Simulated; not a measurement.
Consider InSb.

```xyz
4
Lattice="0.0000 5.4229 0.0000 5.7823 0.0000 0.0000 0.0000 0.0000 -3.1007" Properties=species:S:1:pos:R:3 pbc="T T T"
Sb    0.0000    2.7115   -2.5891
Sb    2.8911    0.0000   -0.5116
In    0.0000    0.0000    0.0000
In    2.8911    2.7115    0.0000
```

Space group Pmmn; not relaxed (largest force 0.7 eV/Å); computed pressure about 14 GPa in this cell.

These are results of DFT, PAW plane waves, PBE, not measurements.

Question: Predict the electron localisation function between the atoms.

Answer: In–Sb (2.76 Å): the ELF reaches about 0.55 near the midpoint.
Sb–Sb (3.10 Å): the ELF is about 0.50 at the midpoint.

Question: Which way does charge flow, and how much by Bader's partition?

Answer: Electrons move from In towards Sb. Bader charges: Sb −0.27 and In +0.27 e.

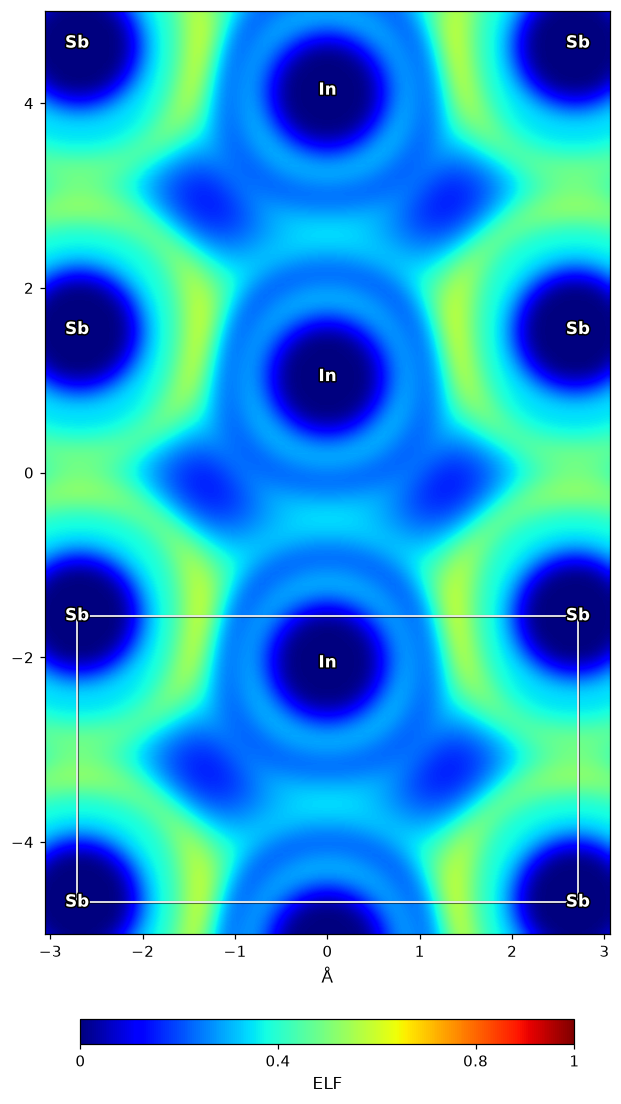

Computed electron localisation function on the (010) plane of the conventional cell. 

Core electrons are frozen (PAW), and the valence fields are smoothed inside the atomic spheres.

Timing: the run behind this (4 atoms in its input) took 55 s of wall time on one thread (processor not recorded). The program was a development build.
